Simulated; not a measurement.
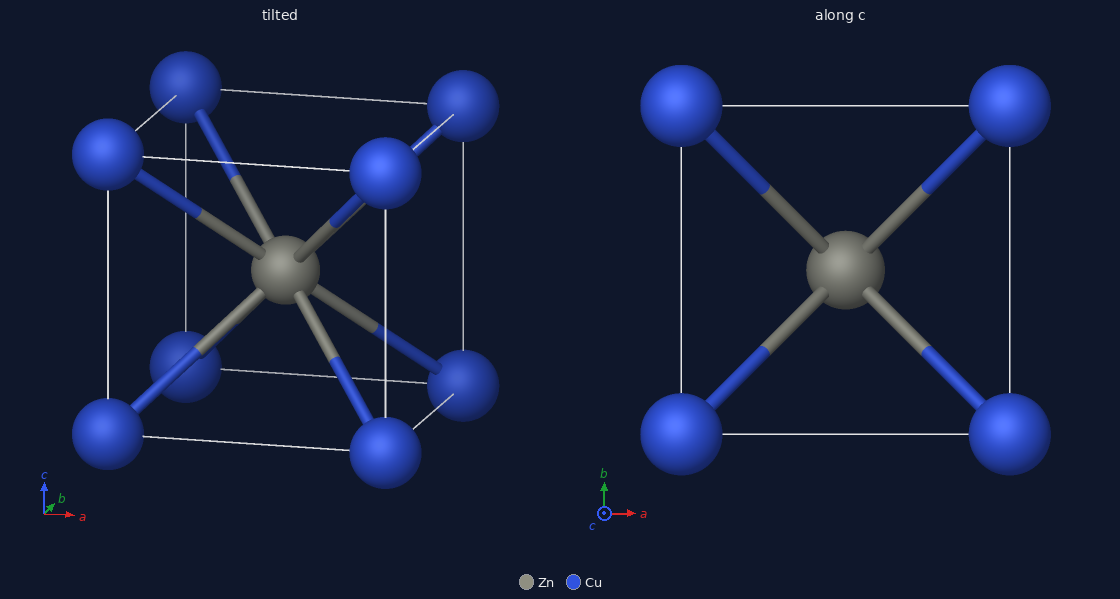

Structure drawing (ball-and-stick), viewed slightly off an axis and along the c axis. Atoms at the boundary of the conventional unit cell (the box) are drawn once for each face, edge or corner they touch.

ZnCu, caesium chloride (CsCl, B2) type, space group Pm-3m (No. 221), a = 2.963 Å, b = 2.963 Å, c = 2.963 Å, α = 90.00°, β = 90.00°, γ = 90.00°. The structure comes from a structure as deposited in the Crystallography Open Database. Earlier steps of the study may have refined or changed the cell and positions. It was run through an electronic-structure code as a DFT input.

This one geometry was computed with an electronic-structure code (DFT, plane waves, PAW) at three levels of theory: LDA, PBE and r2SCAN.

**Which level gives the highest pressure at this volume, and what does that say about its equilibrium volume?**

Highest: PBE (0.0 GPa), which points to the largest equilibrium volume. Lowest, with the smallest volume: LDA (-11.7 GPa). Levels within 0.5 GPa of each other can't be told apart.

**How does the band gap change with the level of theory?**

All levels give a metal.

**Collect the results in a table.**

| level | cutoff (eV) | k-mesh of the run's cell | gap (eV) | pressure (GPa) |
| --- | --- | --- | --- | --- |
| LDA | 420 | 14×14×14 | metal | -11.7 |
| PBE | 420 | 14×14×14 | metal | 0.0 |
| r2SCAN | 500 | 14×14×14 | metal | -5.5 |

Gaps are taken on the k-mesh, the band path or extra points of each run.

Wall time of the runs with 2 atoms in the input: LDA single point, 21 s; PBE single point, 22 s; r2SCAN single point, 32 s. They ran on one thread of Arm Neoverse V2. Launch command: `dft run input.yaml --threads 1 --pin off --max-ram 2560MiB --backend cpu --events-out ev --progress --plain --runs-dir out`. The times give a sense of scale, and aren't a controlled comparison. The hosts were shared, so the times are rough. The program was a development build.
